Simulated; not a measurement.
System: Hf$_{2}$Pd, space group I4/mmm, 3 atoms in the cell.

Space group I4/mmm (No. 139). a = 3.298 Å, b = 3.298 Å, c = 11.221 Å, α = 90.00°, β = 90.00°, γ = 90.00°
```json
{"atom": "Pd", "site": "2a", "symmetry": "4/mmm", "x": "0.0000", "y": "0.0000", "z": "0.0000"}
{"atom": "Hf", "site": "4e", "symmetry": "4mm", "x": "0.5000", "y": "0.5000", "z": "0.8300"}
```

Computed with an electronic-structure code: DFT with PBE, PAW plane waves, no spin polarisation, 11×11×11 k mesh, 420 eV cutoff.

What will the band structure look like? The path is Γ–X–P–N–Γ–M–S–S0–Γ–X–R.

A metal: bands cross the Fermi level along this path. The last band that the electron count would fill rises to 0.28 eV above the Fermi level between M and S, leaving holes there, and the next band dips to 0.33 eV below it at R, holding electrons: an overlap of 0.61 eV. At Γ the nearest levels lie 1.89 eV below and 0.07 eV above the Fermi level.

The atoms aren't at rest in this cell (largest force 2.2 eV/Å), so the relaxed material can differ. Spin-orbit coupling is left out, which matters for Hf.

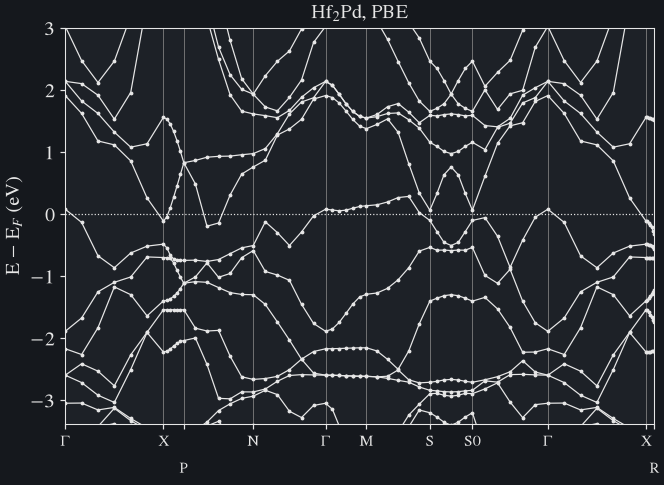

Band structure. Energies are counted from the Fermi level. The path runs straight from each named point to the next. The path has few k points, so lines between them are rough.

Cost: the run behind this (3 atoms in its input) took 45 s (wall time) on one thread (processor not recorded). The program was a development build.
